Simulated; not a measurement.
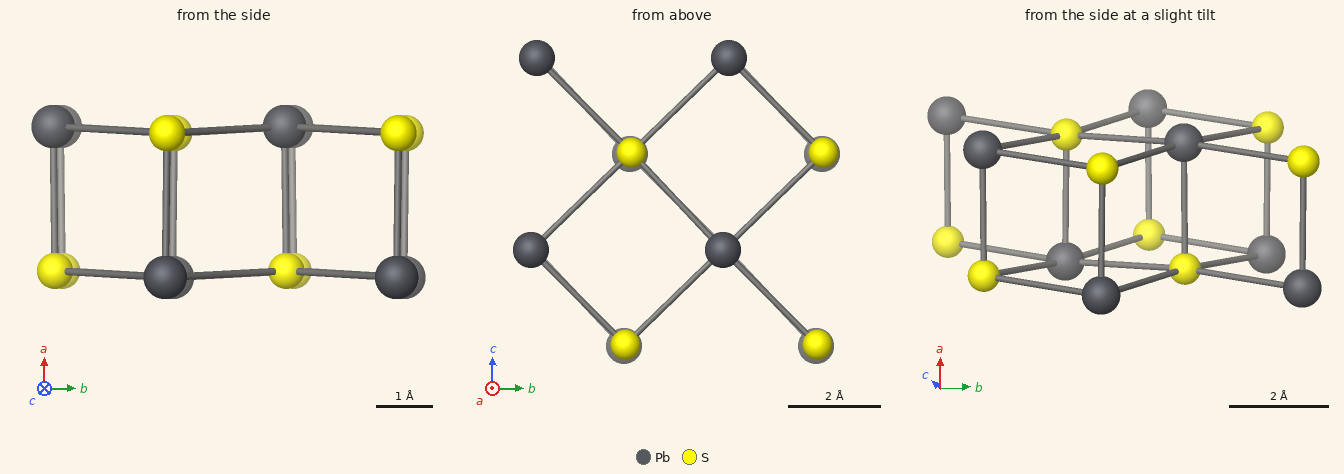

A ball-and-stick picture of a periodic sheet, seen from the side, from above and from the side at a slight tilt. The surface normal points up in side views; the vacuum is left out. 2×2 cells are drawn in the plane, with atoms at the edges repeated.

The cell holds 2 Pb, 2 S.

> Name the terminations.

The top face ends in Pb and S, the bottom face in Pb and S. The two faces are alike.

> Read the thickness off the scale bar.

About 2.7 Å from the lowest to the highest atom.

> How are the atomic planes stacked?

Two planes: PbS / PbS.

> How do the atoms link up?

Pb bonds to five S in a distorted square pyramidal arrangement at about 2.6 to 3.1 Å. S sits among five Pb in a distorted square pyramidal arrangement at about 2.6 to 3.1 Å. The contacts within bonding distance build PbS layers parallel to the surface.

Starting structure: a structure listed in the Materials Project. The cell was then strained or its atoms displaced on purpose. It was run through an electronic-structure code as a DFT input.

Time and hardware: the PBE+D3(BJ) single point behind this (4 atoms in its input) took 8 s (wall time) on one thread (processor not recorded). The command was `dft run input.yaml --threads 1 --pin off --max-ram 1228MiB --backend cpu --events-out ev --progress --plain --runs-dir out`. The program was a development build.
